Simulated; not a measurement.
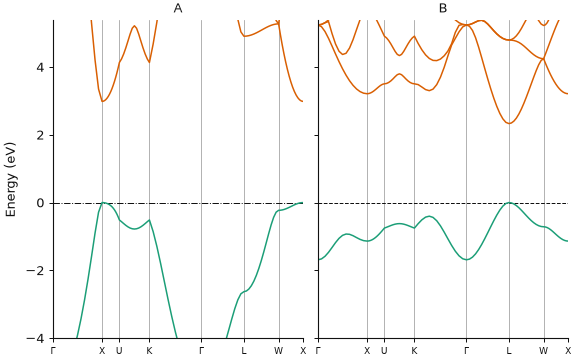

Band structures of two compounds with space group Fm-3m and 2 atoms in the cell that differ in one element, each in its own cell. Zero is the valence-band top, or the Fermi level for a metal. DFT, PBE, PAW with the program's default frozen-core files, scalar-relativistic, no spin polarisation.

Question: Which panel is which compound? They are LiH and CsH.

Answer: A is LiH; B is CsH. Gaps along the path: LiH 2.98 eV (direct), at 8.0 Å³ per atom; CsH 2.33 eV (direct), at 32.4 Å³ per atom. Going from Li to the heavier Cs narrows the gap by 0.65 eV.

Timing: of two timed runs behind this, the shorter needed 8 s of wall time and the longer 11 s, on one thread of AMD EPYC 7R13 (Zen 3) or Arm Neoverse V1. Shared hosts; development build.
